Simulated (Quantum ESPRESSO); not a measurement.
# Electronic-structure run, with input and output: AlN (part 2 of 2)

AlN (P6₃mc, 4 atoms in the cell); Kohn-Sham DFT of a periodic cell, PBE, JTH 2.0 PBE, no spin polarisation (Quantum ESPRESSO 7.5); cutoff 680.28 eV, 10×10×6 k-mesh, fermi-dirac of 0.05 eV. The structure derives from an entry of the Crystallography Open Database.

Geometry of the input (Å; fractional positions):
```
3.1130  0.0000  0.0000
-1.5565  2.6959  0.0000
0.0000  0.0000  4.9810
Al 0.6667  0.3333  0.5000
Al 0.3333  0.6667  0.0000
N  0.6667  0.3333  0.8800
N  0.3333  0.6667  0.3800
```

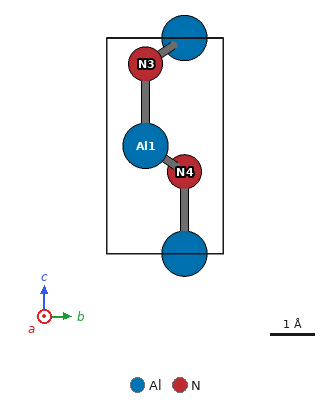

Fig. 1: The structure as given in the input (ball-and-stick view of the cell of the calculation, along the a axis; atoms are numbered from 1 in the order of the input). An atom can appear more than once, as a periodic image.

What the program printed, continued:
```
     iteration #  9     ecut=    50.00 Ry     beta= 0.50
     Davidson diagonalization with overlap
     ethr =  2.57E-08,  avg # of iterations =  2.0

     negative rho (up, down):  3.591E-04 0.000E+00

     total energy              =    -135.85432289 Ry
     estimated scf accuracy    <       0.00000010 Ry

     iteration # 10     ecut=    50.00 Ry     beta= 0.50
     Davidson diagonalization with overlap
     ethr =  6.53E-10,  avg # of iterations =  2.0

     negative rho (up, down):  3.583E-04 0.000E+00

     total energy              =    -135.85432292 Ry
     estimated scf accuracy    <       0.00000004 Ry

     iteration # 11     ecut=    50.00 Ry     beta= 0.50
     Davidson diagonalization with overlap
     ethr =  2.34E-10,  avg # of iterations =  2.0

     negative rho (up, down):  3.585E-04 0.000E+00

     total energy              =    -135.85432293 Ry
     estimated scf accuracy    <          2.6E-09 Ry

     iteration # 12     ecut=    50.00 Ry     beta= 0.50
     Davidson diagonalization with overlap
     ethr =  1.61E-11,  avg # of iterations =  2.0

     negative rho (up, down):  3.584E-04 0.000E+00

     End of self-consistent calculation

          k = 0.0000 0.0000 0.0000 (  1725 PWs)   bands (ev):

    -8.0494  -5.9005   1.1365   6.2875   6.2875   6.9411   6.9411   7.1209
    11.3275  13.7677  17.7268  18.2643  18.2643  20.2420

          k = 0.0000 0.0000 0.1417 (  1719 PWs)   bands (ev):

    -7.9430  -6.1082   1.5075   6.3290   6.3290   6.5208   6.8949   6.8949
    11.8191  13.8345  17.5522  18.2306  18.2306  19.4402

          k = 0.0000 0.0000 0.2833 (  1701 PWs)   bands (ev):

    -7.6346  -6.6021   2.4806   5.2342   6.4439   6.4439   6.7706   6.7706
    12.7690  13.8955  17.2751  18.2701  18.2783  18.2785

          k = 0.0000 0.0000-0.4250 (  1678 PWs)   bands (ev):

    -7.1612  -7.1612   3.7990   3.7990   6.6049   6.6049   6.6049   6.6049
    13.5758  13.5758  17.4469  17.4469  18.5781  18.5781

          k = 0.0000 0.1570 0.0000 (  1709 PWs)   bands (ev):

    -7.9225  -5.8292   1.2878   5.7054   6.1233   6.3705   6.9203   7.0653
    11.9062  14.2778  17.1965  17.4678  18.6300  19.8414

          k = 0.0000 0.1570 0.1417 (  1704 PWs)   bands (ev):

    -7.8178  -6.0287   1.6365   5.7505   6.0584   6.1722   6.8511   6.8619
    12.2747  14.3347  16.9438  17.4813  18.5700  19.3417

          k = 0.0000 0.1570 0.2833 (  1699 PWs)   bands (ev):

    -7.5149  -6.5064   2.5476   5.0224   5.9796   6.3089   6.5404   6.7065
    13.0741  14.3304  16.6025  17.3294  18.5918  18.6936

          k = 0.0000 0.1570-0.4250 (  1678 PWs)   bands (ev):

    -7.0512  -7.0512   3.7618   3.7618   6.2411   6.2411   6.5031   6.5031
    13.8783  13.8783  16.8035  16.8035  18.8474  18.8476

          k = 0.0000 0.3141 0.0000 (  1689 PWs)   bands (ev):

    -7.5581  -5.6437   1.7301   4.3948   5.2619   5.7665   6.8169   6.8610
    12.9433  14.9320  15.8059  16.8640  19.3511  19.3544

          k = 0.0000 0.3141 0.1417 (  1695 PWs)   bands (ev):

    -7.4592  -5.8178   1.9888   4.4859   5.0505   5.8279   6.7322   6.7356
    13.0304  14.9707  15.7341  16.8828  18.7795  19.2351

          k = 0.0000 0.3141 0.2833 (  1692 PWs)   bands (ev):

    -7.1741  -6.2440   2.6442   4.2262   5.0842   6.0013   6.3002   6.5231
    13.3598  14.6370  15.9402  16.8476  18.5039  19.3875

          k = 0.0000 0.3141-0.4250 (  1680 PWs)   bands (ev):

    -6.7423  -6.7423   3.4603   3.4603   5.6620   5.6620   6.2525   6.2525
    13.9532  13.9532  16.4655  16.4655  18.8230  18.8231

          k = 0.0000 0.4711 0.0000 (  1694 PWs)   bands (ev):

    -7.0133  -5.4347   2.4205   3.0367   4.1473   5.4030   6.4446   6.6545
    13.4266  14.1901  15.0332  17.4188  18.6843  18.7047

          k = 0.0000 0.4711 0.1417 (  1684 PWs)   bands (ev):

    -6.9257  -5.5649   2.3048   3.3726   4.0243   5.4738   6.4666   6.5535
    13.1174  14.1135  15.5031  17.3859  18.2753  18.9047

          k = 0.0000 0.4711 0.2833 (  1678 PWs)   bands (ev):

    -6.6761  -5.8975   2.3584   3.1672   4.5996   5.6746   6.2372   6.2937
    12.9196  13.8508  16.0745  17.2163  18.2844  19.3021

          k = 0.0000 0.4711-0.4250 (  1676 PWs)   bands (ev):

    -6.3070  -6.3070   2.6815   2.6815   5.5357   5.5357   5.9697   5.9697
    13.2764  13.2764  16.7183  16.7183  18.7259  18.7259

          k = 0.0000 0.6281 0.0000 (  1670 PWs)   bands (ev):

    -6.4172  -5.3457   2.0501   3.2187   3.3418   5.1466   5.8095   6.5150
    13.1160  13.2584  15.2286  17.4063  18.1823  19.1916

          k = 0.0000 0.6281 0.1417 (  1680 PWs)   bands (ev):

    -6.3490  -5.4192   1.8484   2.8918   3.8520   5.2224   6.0186   6.4021
    12.6769  13.2807  15.8631  17.0349  18.4813  18.9085

          k = 0.0000 0.6281 0.2833 (  1676 PWs)   bands (ev):

    -6.1594  -5.6205   1.7054   2.3234   4.7873   5.4387   6.1137   6.1452
    12.3235  13.1880  16.1739  17.0315  18.4691  19.3194

          k = 0.0000 0.6281-0.4250 (  1686 PWs)   bands (ev):

    -5.8931  -5.8931   1.8740   1.8740   5.6804   5.6804   5.7587   5.7587
    12.6612  12.6612  16.5489  16.5489  18.8721  18.8721

          k = 0.0000-0.7851 0.0000 (  1654 PWs)   bands (ev):

    -6.0877  -5.3926   1.6935   2.9829   3.7834   5.0552   5.3478   6.4613
    12.9279  12.9338  15.3068  17.4167  18.0110  19.3006

          k = 0.0000-0.7851 0.1417 (  1678 PWs)   bands (ev):

    -6.0364  -5.4309   1.5453   2.6110   4.1741   5.1326   5.6919   6.3443
    12.4598  12.9968  16.0242  16.8835  18.3283  19.4299

          k = 0.0000-0.7851 0.2833 (  1688 PWs)   bands (ev):

    -5.8976  -5.5439   1.4029   1.9865   4.9936   5.3538   6.0467   6.0504
    12.0829  12.9477  16.1934  16.8943  18.4332  19.1922

          k = 0.0000-0.7851-0.4250 (  1676 PWs)   bands (ev):

    -5.7144  -5.7144   1.5397   1.5397   5.6817   5.6817   5.7672   5.7672
    12.4326  12.4326  16.3953  16.3953  18.9404  18.9404

          k = 0.1360 0.2355 0.0000 (  1707 PWs)   bands (ev):

    -7.6766  -5.7005   1.5848   4.9677   5.2169   6.1108   6.7396   6.9352
    12.7111  15.0280  16.3226  16.5380  19.0660  19.2909

          k = 0.1360 0.2355 0.1417 (  1697 PWs)   bands (ev):

    -7.5757  -5.8832   1.8795   5.0762   5.0822   5.9959   6.6646   6.8140
    12.9062  15.0607  16.0752  16.6308  18.8718  19.1718

          k = 0.1360 0.2355 0.2833 (  1687 PWs)   bands (ev):

    -7.2843  -6.3270   2.6369   4.5091   5.3849   5.9518   6.4652   6.4736
    13.4208  14.8020  15.9689  16.7174  18.5724  19.0789

          k = 0.1360 0.2355-0.4250 (  1686 PWs)   bands (ev):

    -6.8414  -6.8414   3.5997   3.5997   5.8109   5.8109   6.2764   6.2764
    14.1136  14.1136  16.3849  16.3849  18.8010  18.8010

          k = 0.1360 0.3926 0.0000 (  1685 PWs)   bands (ev):

    -7.2198  -5.5004   2.1537   3.7261   4.3101   5.5634   6.4899   6.6316
    13.6200  14.9130  15.2586  16.6287  18.3359  18.8024

          k = 0.1360 0.3926 0.1417 (  1686 PWs)   bands (ev):

    -7.1273  -5.6485   2.2682   3.8416   4.3027   5.4915   6.3660   6.6569
    13.4906  14.7753  15.5039  16.6944  18.2857  19.0269

          k = 0.1360 0.3926 0.2833 (  1681 PWs)   bands (ev):

    -6.8626  -6.0198   2.5887   3.5812   4.7850   5.5214   6.0884   6.4330
    13.4627  14.3514  16.0340  16.7834  18.2834  19.0728

          k = 0.1360 0.3926-0.4250 (  1684 PWs)   bands (ev):

    -6.4668  -6.4668   3.0613   3.0613   5.4658   5.4658   5.9807   5.9807
    13.8057  13.8057  16.5809  16.5809  18.5341  18.5341

          k = 0.1360 0.5496 0.0000 (  1685 PWs)   bands (ev):

    -6.6380  -5.3482   2.5560   2.9282   3.5848   5.0124   6.1057   6.2674
    13.5720  13.8446  15.2854  17.2631  17.9887  19.0737

          k = 0.1360 0.5496 0.1417 (  1681 PWs)   bands (ev):

    -6.5612  -5.4450   2.2345   3.0822   3.8326   5.0181   6.0677   6.3401
    13.1827  13.9557  15.5946  17.2224  18.0171  18.9165

          k = 0.1360 0.5496 0.2833 (  1680 PWs)   bands (ev):

    -6.3450  -5.7015   2.0952   2.6909   4.6222   5.2522   5.7523   6.3829
    12.9217  13.7527  16.0508  17.3007  17.9740  18.8424

          k = 0.1360 0.5496-0.4250 (  1676 PWs)   bands (ev):

    -6.0334  -6.0334   2.2795   2.2795   5.2158   5.2158   5.9491   5.9491
    13.2148  13.2148  16.7182  16.7182  18.4326  18.4326

          k = 0.1360 0.7066 0.0000 (  1666 PWs)   bands (ev):

    -6.1233  -5.3619   1.8789   3.1218   3.7134   4.7039   5.4683   6.1311
    12.9281  13.5338  15.5422  17.3250  17.9053  19.2506

          k = 0.1360 0.7066 0.1417 (  1674 PWs)   bands (ev):

    -6.0690  -5.4064   1.7323   2.7457   4.0652   4.8510   5.7183   6.0612
    12.6697  13.5753  15.9743  16.9135  17.9684  19.2295

          k = 0.1360 0.7066 0.2833 (  1685 PWs)   bands (ev):

    -5.9214  -5.5351   1.5905   2.1499   4.5732   5.3728   5.5425   6.2606
    12.4628  13.4281  16.2016  17.0671  17.6223  19.0591

          k = 0.1360 0.7066-0.4250 (  1690 PWs)   bands (ev):

    -5.7237  -5.7237   1.7214   1.7214   5.0402   5.0402   6.0583   6.0583
    12.8381  12.8381  16.5422  16.5422  18.3964  18.3964

          k = 0.2720 0.4711 0.0000 (  1693 PWs)   bands (ev):

    -6.7191  -5.3524   2.8111   3.1588   3.3475   5.0107   5.9156   6.2286
    13.8017  14.4594  15.6345  16.6351  17.9212  18.6727

          k = 0.2720 0.4711 0.1417 (  1684 PWs)   bands (ev):

    -6.6394  -5.4579   2.5147   3.0949   3.9528   4.8238   5.7755   6.4114
    13.8437  14.1750  15.7482  16.7290  18.1737  18.5943

          k = 0.2720 0.4711 0.2833 (  1682 PWs)   bands (ev):

    -6.4143  -5.7348   2.3848   2.8581   4.7202   4.8419   5.5076   6.4515
    13.7740  13.8336  16.1210  16.8388  18.4192  18.4811

          k = 0.2720 0.4711-0.4250 (  1686 PWs)   bands (ev):

    -6.0874  -6.0874   2.5454   2.5454   4.9098   4.9098   5.9699   5.9699
    13.7133  13.7133  16.6109  16.6109  18.3801  18.3801

          k = 0.2720 0.6281 0.0000 (  1687 PWs)   bands (ev):

    -6.1749  -5.3184   2.3655   3.1710   3.6126   4.2892   5.4881   5.6609
    12.8626  14.7086  15.9710  17.0299  17.9076  19.2082

          k = 0.2720 0.6281 0.1417 (  1684 PWs)   bands (ev):

    -6.1166  -5.3722   2.2398   2.7778   3.9820   4.4116   5.3010   6.0010
    13.0153  14.5751  15.7826  16.9201  18.1641  18.8202

          k = 0.2720 0.6281 0.2833 (  1680 PWs)   bands (ev):

    -5.9567  -5.5239   2.0559   2.3976   3.9963   4.7574   5.4314   6.3568
    13.2754  14.1218  15.8779  16.6521  18.2697  18.6521

          k = 0.2720 0.6281-0.4250 (  1692 PWs)   bands (ev):

    -5.7385  -5.7385   2.1074   2.1074   4.3099   4.3099   6.1567   6.1567
    13.6102  13.6102  16.2778  16.2778  18.4677  18.4677

          k = 0.2720 0.7851 0.0000 (  1678 PWs)   bands (ev):

    -5.8607  -5.3967   2.0499   3.2587   3.8689   4.1482   5.1895   5.3650
    12.5034  14.6659  16.2086  17.1184  17.9913  19.1009

          k = 0.2720 0.7851 0.1417 (  1678 PWs)   bands (ev):

    -5.8217  -5.4175   1.9667   2.8864   3.6047   4.7995   5.0766   5.6797
    12.6877  14.6344  15.9967  16.7102  18.1665  19.0016

          k = 0.2720 0.7851 0.2833 (  1682 PWs)   bands (ev):

    -5.7196  -5.4832   1.8468   2.3062   3.6900   4.6030   5.6596   6.2238
    13.0455  14.2864  15.9441  16.1721  18.2344  18.7845

          k = 0.2720 0.7851-0.4250 (  1688 PWs)   bands (ev):

    -5.5923  -5.5923   1.9295   1.9295   4.0776   4.0776   6.2481   6.2481
    13.5677  13.5677  16.0800  16.0800  18.4171  18.4171

          k = 0.4080 0.7066 0.0000 (  1681 PWs)   bands (ev):

    -5.7485  -5.4207   2.3161   3.1906   3.6246   4.3374   4.8488   5.1086
    12.2786  15.3655  16.5766  16.9250  18.3404  18.9224

          k = 0.4080 0.7066 0.1417 (  1689 PWs)   bands (ev):

    -5.7173  -5.4318   2.3706   2.7845   3.2994   4.5849   4.9485   5.5576
    12.6467  15.2669  16.0541  16.5185  18.6659  18.8086

          k = 0.4080 0.7066 0.2833 (  1679 PWs)   bands (ev):

    -5.6377  -5.4707   2.3445   2.3476   3.1225   4.0672   5.7936   6.1762
    13.4851  14.7590  15.5693  15.7256  18.8122  18.9432

          k = 0.4080 0.7066-0.4250 (  1686 PWs)   bands (ev):

    -5.5440  -5.5440   2.2150   2.2150   3.4956   3.4956   6.3097   6.3097
    14.2069  14.2069  15.3750  15.3750  18.9298  18.9298

     the Fermi energy is     9.7577 ev

!    total energy              =    -135.85432293 Ry
     total all-electron energy =      -135.854323 Ry
     estimated scf accuracy    <          3.2E-12 Ry
     smearing contrib. (-TS)   =      -0.00000000 Ry
     internal energy E=F+TS    =    -135.85432293 Ry

     The total energy is F=E-TS. E is the sum of the following terms:
     one-electron contribution =      -1.35181040 Ry
     hartree contribution      =      11.45571319 Ry
     xc contribution           =     -16.08213833 Ry
     ewald contribution        =     -43.48644828 Ry
     one-center paw contrib.   =     -86.38963910 Ry

     convergence has been achieved in  12 iterations

     negative rho (up, down):  3.584E-04 0.000E+00

     Forces acting on atoms (cartesian axes, Ry/au):

     atom    1 type  1   force =    -0.00000000   -0.00000000   -0.00513391
     atom    2 type  1   force =     0.00000000    0.00000000   -0.00513391
     atom    3 type  2   force =    -0.00000000   -0.00000000    0.00513391
     atom    4 type  2   force =     0.00000000    0.00000000    0.00513391

     Total force =     0.010268     Total SCF correction =     0.000001

     Computing stress (Cartesian axis) and pressure

     negative rho (up, down):  3.584E-04 0.000E+00
          total   stress  (Ry/bohr**3)                   (kbar)     P=       38.76
   0.00022692  -0.00000000   0.00000000           33.38       -0.00        0.00
  -0.00000000   0.00022692   0.00000000           -0.00       33.38        0.00
   0.00000000   0.00000000   0.00033669            0.00        0.00       49.53

=------------------------------------------------------------------------------=
   JOB DONE.
=------------------------------------------------------------------------------=
```

File pp_potential.out:
```
This program is part of the open-source Quantum ESPRESSO suite
     for quantum simulation of materials; please cite
         "P. Giannozzi et al., J. Phys.:Condens. Matter 21 395502 (2009);
         "P. Giannozzi et al., J. Phys.:Condens. Matter 29 465901 (2017);
         "P. Giannozzi et al., J. Chem. Phys. 152 154105 (2020);
          URL
     in publications or presentations arising from this work. More details at

     ./tmp/pwscf.save/
     file Al.GGA_PBE-JTH.UPF: wavefunction(s)  3S 0S 3P 0P renormalized
     file N.GGA_PBE-JTH.UPF: wavefunction(s)  0S 0P renormalized

     IMPORTANT: XC functional enforced from input :
     Exchange-correlation= PBE
                           (   1   4   3   4   0   0   0)
     Any further DFT definition will be discarded
     Please, verify this is what you really want

     G-vector sticks info
     --------------------
     sticks:   dense  smooth     PW     G-vecs:    dense   smooth      PW
     Sum         721     475    151                24771    13393    2297

     Using Slab Decomposition

     Check: negative core charge=   -0.000029

     negative rho (up, down):  3.584E-04 0.000E+00

     Calling punch_plot, plot_num =  11
     Writing data to file  potential.dat
     Reading data from file  potential.dat

     Writing data to be plotted to file potential.cube
     Plot Type: 3D                     Output format: Gaussian cube

=------------------------------------------------------------------------------=
   JOB DONE.
=------------------------------------------------------------------------------=
```

Results in brief:

```csv
quantity,value
outcome,converged
space group (tolerance 0.01 Å),P6₃mc (186)
electrons treated,16
free energy,−1848.3922 eV
Fermi energy,9.758 eV
gap on the k-point mesh,4.21 eV
gap on the band path,4.21 eV
pressure,3.88 GPa
largest force (length of the vector),0.132 eV/Å
hardware,"1 thread of Arm Neoverse V1, 24 GiB of memory available, shared host"
wall time,49 s
peak memory,0.1 GiB
```

Notes on the run: negative rho.
